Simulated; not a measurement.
**BeCN2: density, localisation and related maps**

```cif
data_structure
_symmetry_space_group_name_H-M 'P 1'
_symmetry_Int_Tables_number 1
_cell_length_a 3.7654
_cell_length_b 3.7654
_cell_length_c 6.9815
_cell_angle_alpha 90.000
_cell_angle_beta 90.000
_cell_angle_gamma 90.000
_cell_volume 98.99
loop_
_atom_site_label
_atom_site_type_symbol
_atom_site_fract_x
_atom_site_fract_y
_atom_site_fract_z
_atom_site_occupancy
Be1 Be 0.00000 0.00000 0.00000 1
Be2 Be 0.50000 0.50000 0.50000 1
Be3 Be 0.00000 0.50000 0.25000 1
Be4 Be 0.50000 0.00000 0.75000 1
C1 C 0.00000 0.00000 0.50000 1
C2 C 0.50000 0.50000 0.00000 1
C3 C 0.50000 0.00000 0.25000 1
C4 C 0.00000 0.50000 0.75000 1
N1 N 0.29576 0.25000 0.12500 1
N2 N 0.79576 0.75000 0.62500 1
N3 N 0.75000 0.20424 0.37500 1
N4 N 0.25000 0.70424 0.87500 1
N5 N 0.25000 0.79576 0.37500 1
N6 N 0.75000 0.29576 0.87500 1
N7 N 0.20424 0.25000 0.62500 1
N8 N 0.70424 0.75000 0.12500 1
```

Space group I-42d; a cell that goes back to a database of computed crystals (as listed there, or changed since), not necessarily the ambient phase.

The calculation used DFT PBE, scalar-relativistic, plane waves, PAW.

The density is the valence pseudo-density of a PAW calculation; it isn't the true density close to the nuclei.

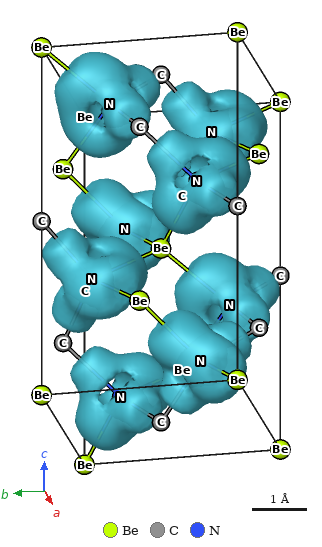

Figure 1. Isosurface of the electron localisation function at 0.7 (cyan), seen at an oblique angle. Only the valence region is drawn (cores and ρ < 0.01 e/Å³ removed). Sticks mark near contacts.

Identify the bonds, lone pairs and shells in this picture.

The ELF exceeds this value in eight regions on N in which the atom's valence shell and bonds are merged, counted in one cell of 16 atoms. Regions shared between cells count once. Profiles from the grid: C–N (1.50 Å): the ELF peaks at about 0.90 between the atoms: a shared electron pair. Be–N (1.70 Å): the ELF peaks at about 0.95 between the atoms (a polar covalent bond).

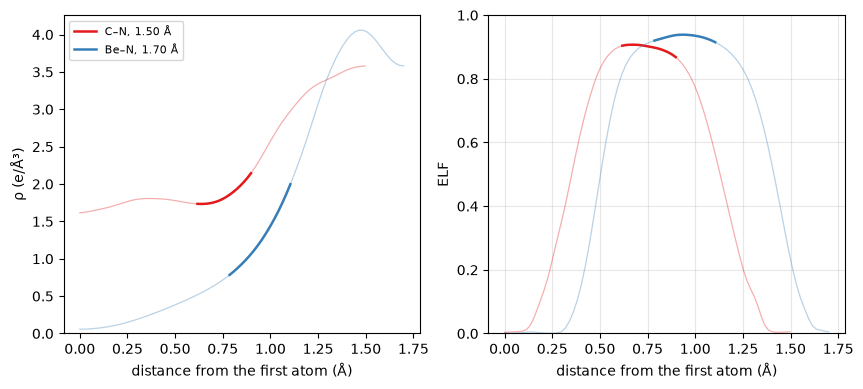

Figure 2. Valence pseudo-density and electron localisation function along straight lines between neighbouring atoms. Thin, pale parts lie inside the atomic spheres.

What can be read from the curves?

C–N (1.50 Å): ρ is about 1.8 e/Å³ halfway; the ELF peaks at about 0.90 between the atoms: a covalent bond.
Be–N (1.70 Å): the density is about 0.93 e/Å³ at the midpoint; the ELF peaks at about 0.95 between the atoms (a shared but strongly polarised pair).

Metal or insulator at this level of theory?

It is gapped, with a Kohn–Sham gap of 3.9 eV at the computed k-points, an upper bound to the gap of this method.

Cost: the PBE cell relaxation behind this (8 atoms in its input) took 11 s of wall time on 4 threads (processor not recorded). The command was `dft run input.yaml --threads 4 --pin off --max-ram 9216MiB --backend cpu --events-out ev --progress --plain --runs-dir out`. The program was a development build.
